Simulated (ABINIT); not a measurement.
# MoW (Cmmm) in ABINIT: reference runs

Reference runs on MoW: the cell as given and a disturbed copy.

All numbers are computed with ABINIT 10.8.3 (patched build); they aren't measurements. Logs are shortened: lines on timing, memory, paths and dates and some standing lists are left out, and cuts for length are marked. The log counts tension as positive stress, the text compression.

### Step 1. The structure

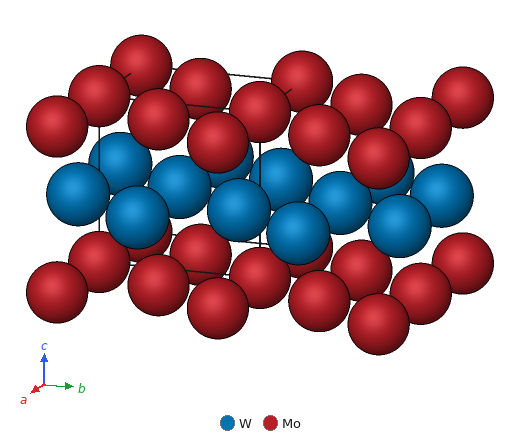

The structure, seen slightly off an axis (tungsten blue, molybdenum red).

The cell comes from a database or a generator and needn't be the stable form of this composition.

### Step 2. Single point, PBEsol (atoms moved at random, drawn with an rms of 0.05 Å)

File run.abi:

```
pp_dirpath "./"
pseudos "W.upf, Mo.upf"

acell 3*1.0
rprim
     2.9844117764    -4.2222139275     0.0000000000
     2.9844117764     4.2222139275     0.0000000000
     0.0000000000     0.0000000000     8.4784339680
ntypat 2
znucl 74 42
natom 2
typat 1 2
xred
     0.5076080000     0.5171170000     0.5063680000
     0.0071070000     0.0034450000     0.0114050000
chkprim 0
chksymtnons 0
tolsym 1.0e-6

ecut 1088.455450 eV

kptopt 1
ngkpt 10 10 6
nshiftk 1
shiftk 0.0 0.0 0.0

ixc -116133

nband 18
occopt 3
tsmear 0.05 eV

nstep 100
tolvrs 1.0e-10

iomode 3
prtwf 0
prteig 0
prtebands 0
enunit 2
prtden 1
prtvha 1
prtvclmb 1
prtpot 1
prtelf 1
```

Potentials or basis: PseudoDojo NC SR PBEsol v0.4.1 standard.

Launch:

```sh
$ abinit run.abi > log 2>&1
```

run.abo:

```text
.Version 10.8.3 of ABINIT
 Symmetries : space group P1 (#  1); Bravais aP (primitive triclinic)
================================================================================
 Values of the parameters that define the memory need of the present run
     intxc =       0    ionmov =       0      iscf =       7    lmnmax =       8
     lnmax =       8     mgfft =      50  mpssoang =       4    mqgrid =    3001
     natom =       2  nloc_mem =       1    nspden =       1   nspinor =       1
    nsppol =       1      nsym =       1    n1xccc =    2501    ntypat =       2
    occopt =       3   xclevel =       2
       mpw =        2608          nfft =       45000          nkpt =         304
================================================================================
================================================================================

--------------------------------------------------------------------------------
------------- Echo of variables that govern the present computation ------------
--------------------------------------------------------------------------------
 -outvars: echo values of preprocessed input variables --------
            acell      1.0000000000E+00  1.0000000000E+00  1.0000000000E+00 Bohr
              amu      1.83850000E+02  9.59400000E+01
          chkprim           0
      chksymtnons           0
             ecut      4.00000000E+01 Hartree
           enunit           2
                       outvar_i_n : Printing only first  50 k-points.
              ixc     -116133
                       outvar_i_n : Printing only first  50 k-points.
         kptrlatt       10    0    0      0   10    0      0    0    6
          kptrlen      5.08706038E+01
            natom           2
            nband          18
            ngfft          30      30      50
             nkpt         304
            nstep         100
             nsym           1
           ntypat           2
                       prtocc : prtvol=0, do not print more k-points.
           occopt           3
        prtebands           0
           prteig           0
           prtelf           1
           prtpot           1
         prtvclmb           1
           prtvha           1
            prtwf           0
            rprim      2.9844117764E+00 -4.2222139275E+00  0.0000000000E+00
                       2.9844117764E+00  4.2222139275E+00  0.0000000000E+00
                       0.0000000000E+00  0.0000000000E+00  8.4784339680E+00
          spgroup           1
           tolsym      1.00000000E-06
           tolvrs      1.00000000E-10
           tsmear      1.83746611E-03 Hartree
            typat      1  2
                       outvars : Printing only first  50 k-points.
           xangst      1.6183304637E+00  2.1245952885E-02  2.2718676493E+00
                       1.6664591039E-02 -8.1820043606E-03  5.1169604992E-02
            xcart      3.0582013576E+00  4.0149032237E-02  4.2932076515E+00
                       3.1491513065E-02 -1.5461747403E-02  9.6696539405E-02
             xred      5.0760800000E-01  5.1711700000E-01  5.0636800000E-01
                       7.1070000000E-03  3.4450000000E-03  1.1405000000E-02
            znucl       74.00000   42.00000

================================================================================

 chkinp: Checking input parameters for consistency.

================================================================================
== DATASET  1 ==================================================================

--- !DatasetInfo
iteration_state: {dtset: 1, }
dimensions: {natom: 2, nkpt: 304, mband: 18, nsppol: 1, nspinor: 1, nspden: 1, mpw: 2608, }
cutoff_energies: {ecut:  40.0, pawecutdg:  -1.0, }
electrons: {nelect:   2.80000000E+01, charge:   0.00000000E+00, occopt:   3.00000000E+00, tsmear:   1.83746611E-03, }
meta: {optdriver: 0, ionmov: 0, optcell: 0, iscf: 7, paral_kgb: 0, }
...

 Real(R)+Recip(G) space primitive vectors, cartesian coordinates (Bohr,Bohr^-1):
 R(1)=  2.9844118 -4.2222139  0.0000000  G(1)=  0.1675372 -0.1184213  0.0000000
 R(2)=  2.9844118  4.2222139  0.0000000  G(2)=  0.1675372  0.1184213  0.0000000
 R(3)=  0.0000000  0.0000000  8.4784340  G(3)=  0.0000000  0.0000000  0.1179463
 Unit cell volume ucvol=  2.1367052E+02 bohr^3
 Angles (23,13,12)=  9.00000000E+01  9.00000000E+01  1.09491928E+02 degrees

 getcut: wavevector=  0.0000  0.0000  0.0000  ngfft=  30  30  50
         ecut(hartree)=     40.000   => boxcut(ratio)=   2.03796

--- Pseudopotential description ------------------------------------------------
- pspini: atom type   1  psp file is ./W.upf
12 -116133 3 -1 1396                          pspcod,pspxc,lmax,lloc,mmax
     nproj     2     2     2     2

- pspini: atom type   2  psp file is ./Mo.upf
12 -116133 2 -1 1640                          pspcod,pspxc,lmax,lloc,mmax
     nproj     2     2     2     0

   7.68979626E+02                                ecore*ucvol(ha*bohr**3)
--------------------------------------------------------------------------------

================================================================================

--- !BeginCycle
iteration_state: {dtset: 1, }
solver: {iscf: 7, nstep: 100, nline: 4, wfoptalg: 0, }
tolerances: {tolvrs: 1.00E-10, }
...

     iter   Etot(hartree)      deltaE(h)  residm     vres2
 ETOT  1  -145.88007745881    -1.459E+02 4.542E-01 1.269E+03
 ETOT  2  -144.70701944317     1.173E+00 1.854E-01 1.179E+04
 ETOT  3  -146.09831874771    -1.391E+00 6.962E-02 6.142E+01
 ETOT  4  -146.10597255107    -7.654E-03 6.842E-02 6.668E+00
 ETOT  5  -146.10682788942    -8.553E-04 5.824E-03 1.253E-01
 ETOT  6  -146.10684504118    -1.715E-05 1.009E-02 1.773E-03
 ETOT  7  -146.10684547903    -4.378E-07 7.086E-03 4.550E-05
 ETOT  8  -146.10684550682    -2.779E-08 5.908E-03 3.473E-06
 ETOT  9  -146.10684551036    -3.540E-09 4.149E-03 3.208E-08
 ETOT 10  -146.10684551085    -4.901E-10 3.505E-03 1.626E-09
 ETOT 11  -146.10684551093    -7.887E-11 2.995E-03 1.291E-10
 ETOT 12  -146.10684551094    -1.324E-11 4.933E-03 2.790E-12

 At SCF step   12       vres2   =  2.79E-12 < tolvrs=  1.00E-10 =>converged.

 Compute ELF
--------------------------------------------------------------------------------

 Compute kinetic energy density

 Compute gradient of the electron density
 Electron Localization Function (ELF) [min:0;max:1]
)     Maximum=    8.5101E-01  at reduced coord.    0.1333    0.1000    0.9200
)     Minimum=    2.7355E-06  at reduced coord.    0.0000    0.0000    0.0200
   Integrated=    8.1146E+01

--------------------------------------------------------------------------------
 End of ELF section

 Cartesian components of stress tensor (hartree/bohr^3)
  sigma(1 1)=  1.49648572E-04  sigma(3 2)=  3.21500043E-06
  sigma(2 2)=  1.84761151E-04  sigma(3 1)=  1.30314308E-06
  sigma(3 3)=  2.10228996E-04  sigma(2 1)= -1.87518566E-09

--- !ResultsGS
iteration_state: {dtset: 1, }
comment   : Summary of ground state results
lattice_vectors:
- [  2.9844118,  -4.2222139,   0.0000000, ]
- [  2.9844118,   4.2222139,   0.0000000, ]
- [  0.0000000,   0.0000000,   8.4784340, ]
lattice_lengths: [   5.17047,    5.17047,    8.47843, ]
lattice_angles: [ 90.000,  90.000, 109.492, ] # degrees, (23, 13, 12)
lattice_volume:   2.1367052E+02
convergence: {deltae: -1.324E-11, res2:  2.790E-12, residm:  4.933E-03, diffor: null, }
etotal    :  -1.46106846E+02
entropy   :   0.00000000E+00
fermie    :   6.68853055E-01
cartesian_stress_tensor: # hartree/bohr^3
- [  1.49648572E-04,  -1.87518566E-09,   1.30314308E-06, ]
- [ -1.87518566E-09,   1.84761151E-04,   3.21500043E-06, ]
- [  1.30314308E-06,   3.21500043E-06,   2.10228996E-04, ]
pressure_GPa:  -5.3413E+00
xred      :
- [  5.0761E-01,   5.1712E-01,   5.0637E-01,  W]
- [  7.1070E-03,   3.4450E-03,   1.1405E-02, Mo]
cartesian_forces: # hartree/bohr
- [ -1.96041290E-03,  -3.77283528E-03,   6.14913141E-03, ]
- [  1.96041290E-03,   3.77283528E-03,  -6.14913141E-03, ]
force_length_stats: {min:   7.47591613E-03, max:   7.47591613E-03, mean:   7.47591613E-03, }
...

 Integrated electronic density in atomic spheres:
 ------------------------------------------------
 Atom  Sphere_radius  Integrated_density
    1        2.00000         10.15448915
    2        2.00000         10.51131792
================================================================================

 ----iterations are completed or convergence reached----

 Mean square residual over all n,k,spin=   47.080E-07; max=  49.327E-04
 reduced coordinates (array xred) for    2 atoms
       0.507608000000      0.517117000000      0.506368000000
       0.007107000000      0.003445000000      0.011405000000
 rms dE/dt=  3.3136E-02; max dE/dt=  5.2135E-02; dE/dt below (all hartree)
    1      -0.010079016524      0.021780419866     -0.052135156625
    2       0.010079060095     -0.021780374162      0.052134852683

 cartesian coordinates (angstrom) at end:
    1      1.61833046368155     0.02124595288500     2.27186764931128
    2      0.01666459103932    -0.00818200436059     0.05116960499162

 cartesian forces (hartree/bohr) at end:
    1     -0.00196041290232    -0.00377283527910     0.00614913141399
    2      0.00196041290232     0.00377283527910    -0.00614913141399
 frms,max,avg= 4.3162222E-03 6.1491314E-03  -7.479E-09 -1.263E-10  1.792E-08 h/b

 cartesian forces (eV/Angstrom) at end:
    1     -0.10080848461269    -0.19400699043066     0.31620105070550
    2      0.10080848461269     0.19400699043066    -0.31620105070550
 frms,max,avg= 2.2194907E-01 3.1620105E-01  -3.846E-07 -6.494E-09  9.217E-07 e/A
 length scales=  1.000000000000  1.000000000000  1.000000000000 bohr
              =  0.529177210544  0.529177210544  0.529177210544 angstroms
 Fermi (or HOMO) energy (hartree) =   0.66885   Average Vxc (hartree)=  -0.51210
 Eigenvalues (hartree) for nkpt= 304  k points:
 kpt#   1, nband= 18, wtk=  0.00167, kpt=  0.0000  0.0000  0.0000 (reduced coord)
  -2.05539   -1.57796   -0.74652   -0.72615   -0.71791   -0.62176   -0.60902   -0.60241
   0.35071    0.46054    0.54032    0.61857    0.61890    0.62154    0.70748    0.72591
   0.73179    0.74894
      occupation numbers for kpt#   1
   2.00000    2.00000    2.00000    2.00000    2.00000    2.00000    2.00000    2.00000
   2.00000    2.00000    2.00000    2.00000    2.00000    2.00000    0.00000    0.00000
   0.00000    0.00000
 prteigrs : prtvol=0 or 1, do not print more k-points.

 Fermi (or HOMO) energy (eV) =  18.20042   Average Vxc (eV)= -13.93490
 Eigenvalues (   eV  ) for nkpt= 304  k points:
 kpt#   1, nband= 18, wtk=  0.00167, kpt=  0.0000  0.0000  0.0000 (reduced coord)
 -55.92990  -42.93838  -20.31375  -19.75947  -19.53530  -16.91896  -16.57226  -16.39239
   9.54337   12.53197   14.70294   16.83216   16.84108   16.91291   19.25144   19.75310
  19.91315   20.37975
 prteigrs : prtvol=0 or 1, do not print more k-points.

--- !EnergyTerms
iteration_state     : {dtset: 1, }
comment             : Components of total free energy in Hartree
kinetic             :  4.24806215880616E+01
hartree             :  1.69502059565881E+01
xc                  : -2.67066794538823E+01
Ewald energy        : -1.19301265306418E+02
psp_core            :  3.59890362481426E+00
local_psp           : -8.43579074501395E+01
non_local_psp       :  2.12296993370470E+01
internal            : -1.46106421703929E+02
'-kT*entropy'       : -4.23807013507086E-04
total_energy        : -1.46106845510943E+02
total_energy_eV     : -3.97576980638014E+03
band_energy         : -8.80511084466283E+00
...

 Cartesian components of stress tensor (hartree/bohr^3)
  sigma(1 1)=  1.49648572E-04  sigma(3 2)=  3.21500043E-06
  sigma(2 2)=  1.84761151E-04  sigma(3 1)=  1.30314308E-06
  sigma(3 3)=  2.10228996E-04  sigma(2 1)= -1.87518566E-09

-Cartesian components of stress tensor (GPa)         [Pressure= -5.3413E+00 GPa]
- sigma(1 1)=  4.40281301E+00  sigma(3 2)=  9.45885782E-02
- sigma(2 2)=  5.43586073E+00  sigma(3 1)=  3.83397931E-02
- sigma(3 3)=  6.18515061E+00  sigma(2 1)= -5.51698669E-05

== END DATASET(S) ==============================================================
================================================================================

 -outvars: echo values of variables after computation  --------
            acell      1.0000000000E+00  1.0000000000E+00  1.0000000000E+00 Bohr
           etotal     -1.4610684551E+02
            fcart     -1.9604129023E-03 -3.7728352791E-03  6.1491314140E-03
                       1.9604129023E-03  3.7728352791E-03 -6.1491314140E-03
            rprim      2.9844117764E+00 -4.2222139275E+00  0.0000000000E+00
                       2.9844117764E+00  4.2222139275E+00  0.0000000000E+00
                       0.0000000000E+00  0.0000000000E+00  8.4784339680E+00
           strten      1.4964857248E-04  1.8476115101E-04  2.1022899629E-04
                       3.2150004254E-06  1.3031430811E-06 -1.8751856614E-09
           xangst      1.6183304637E+00  2.1245952885E-02  2.2718676493E+00
                       1.6664591039E-02 -8.1820043606E-03  5.1169604992E-02
             xred      5.0760800000E-01  5.1711700000E-01  5.0636800000E-01
                       7.1070000000E-03  3.4450000000E-03  1.1405000000E-02
 Calculation completed.
```

Wall time 6.6 min (1 thread of Intel Xeon 6975P-C (Granite Rapids), shared host); peak memory 0.27 GiB.

What came out:

- Free energy: -3975.7698 eV
- Pressure: -5.3 GPa
- Largest force: 0.384 eV/Å
- Band gap on the k mesh: none (metal or under the smearing width)
- Valence electrons inside the program's atomic spheres: W 10.15; Mo 10.51

Forces in eV/Å, atoms in the order of the input:
```
W   -0.101 -0.194  0.316
Mo   0.101  0.194 -0.316
```

Stress tensor (GPa, compression positive):
```
-4.40  0.00 -0.04
 0.00 -5.44 -0.09
-0.04 -0.09 -6.19
```

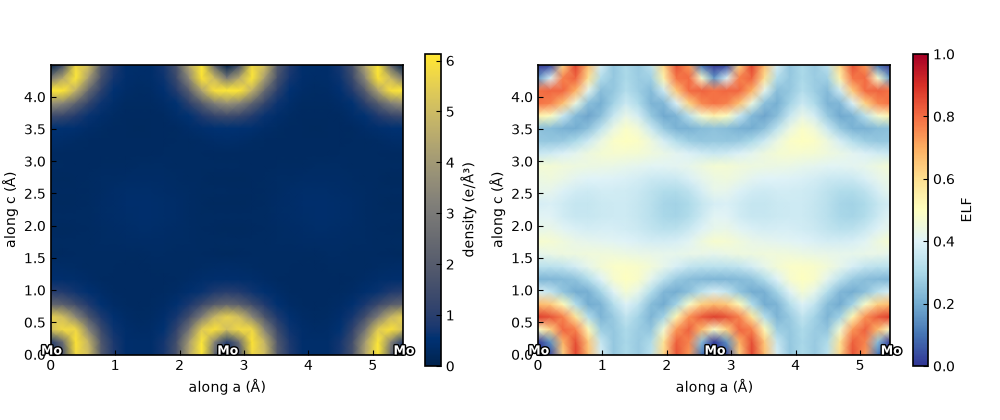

Density (left) and ELF (right) in the ac plane at y = 0.003 (fractional), which holds Mo. Only atoms in the plane are labelled. Both are smooth pseudo-fields of the valence electrons: close to the nuclei they are not physical.

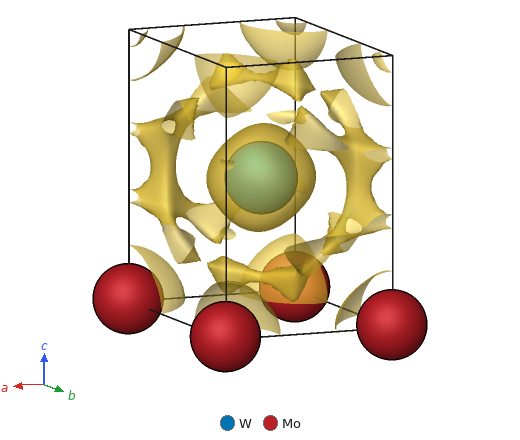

Surface of ELF = 0.45, just under the lower of the main maxima, in one cell; it is cut at the cell's faces.

The highest ELF values outside the cores: 0.51 between the atoms, 1.7 Å from W.

The run has no spin-orbit coupling, so splittings on W are missing.

(Part 1 of 2 ends here.)
